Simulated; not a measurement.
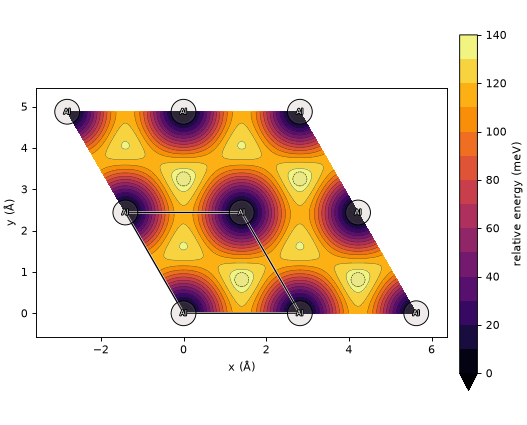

H on an Al(001) slab cut from the P6_3/mmc phase, its upper half relaxed before the scan (36 atoms of substrate and one adsorbate in a 2 × 2 cell). H is moved over the surface cell at a fixed height above a rigid substrate; the origin of the map has the adsorbate above Al33; the height is held at 2.80 Å. Places are given modulo a cell vector. The map is drawn in real space over the plane of the surface. Grid: 6 × 6 points; 10 points were computed and 26 follow by symmetry. Places are given in fractions of the 1 × 1 surface cell. Energies are in meV, from the lowest grid point. The runs have no spin polarisation, so an open-shell adsorbate far from the surface lies too high. At a fixed height the lowest place need not be the adsorption site. Method: DFT PBE+D3(BJ), scalar-relativistic, plane waves, PAW. Settings: cutoff 420 eV, k-mesh 6×6×1, gaussian smearing 0.1 eV, no spin polarisation.

The picture shows filled contours, labelled circles for the atoms of the top layer and small ones for the second layer, the outline of one cell of the 2 × 2 shown. Between grid points the surface is interpolated.

The lowest grid point is at the top site over a surface Al atom, (0/6, 0/6) of the cell vectors. No other kind of well shows on this grid. The highest grid point, a threefold hollow over a second-layer Al atom, (4/6, 2/6) of the cell vectors, lies 136 meV above the lowest. On the interpolated surface the easiest way out of the lowest well to its copy in the next cell or period passes a barrier of about 118 meV. At the lowest point the adsorbate has 1 Al at 2.80 Å as nearest neighbours, at the highest 3 Al at 3.24 Å.

The scan is repeated with another setting: the height is held at 3.30 Å; all else is set up alike.

> How does the landscape change?

The lowest place stays at the top site over a surface Al atom, (0/6, 0/6) of the cell vectors. The span from the lowest to the highest grid point shrinks from 136 to 47 meV. The easiest pass out of the lowest well goes from about 118 to about 41 meV on the interpolated surfaces. In the new map: at the lowest point the adsorbate has 1 Al at 3.30 Å as nearest neighbours, at the highest 3 Al at 3.68 Å.

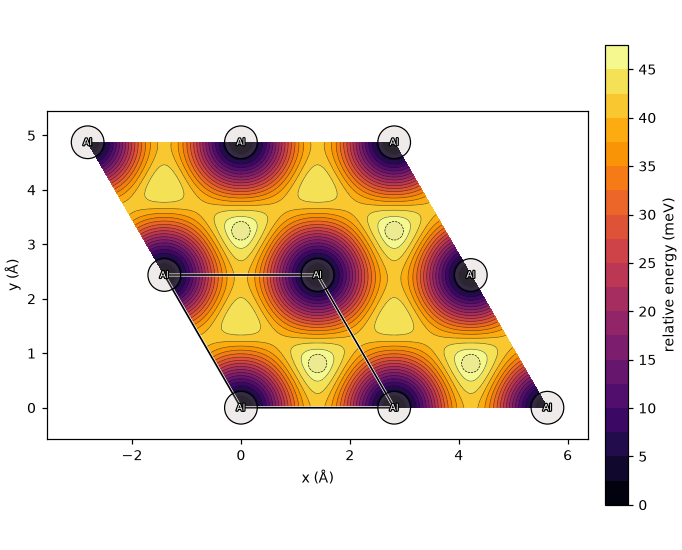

The map after the change, on a colour scale of its own. Drawn: filled contours, labelled circles for the atoms of the top layer and small ones for the second layer, the outline of one cell of the 2 × 2 shown. Between grid points the surface is interpolated.

PAW datasets: the set soft_1.

Cost: of two timed runs behind this (inputs of 37 atoms), the shorter took 11 min of wall time and the longer 12 min, on 2 threads of Intel Xeon Platinum 8259CL (Skylake/Cascade Lake) or Intel Xeon Platinum 8488C (Sapphire Rapids). Launch command: `dft run input.yaml --threads 2 --pin off --max-ram 6144MiB --backend cpu --events-out ev --progress --plain --runs-dir out`. The hosts were shared with other jobs. The program was a development build.
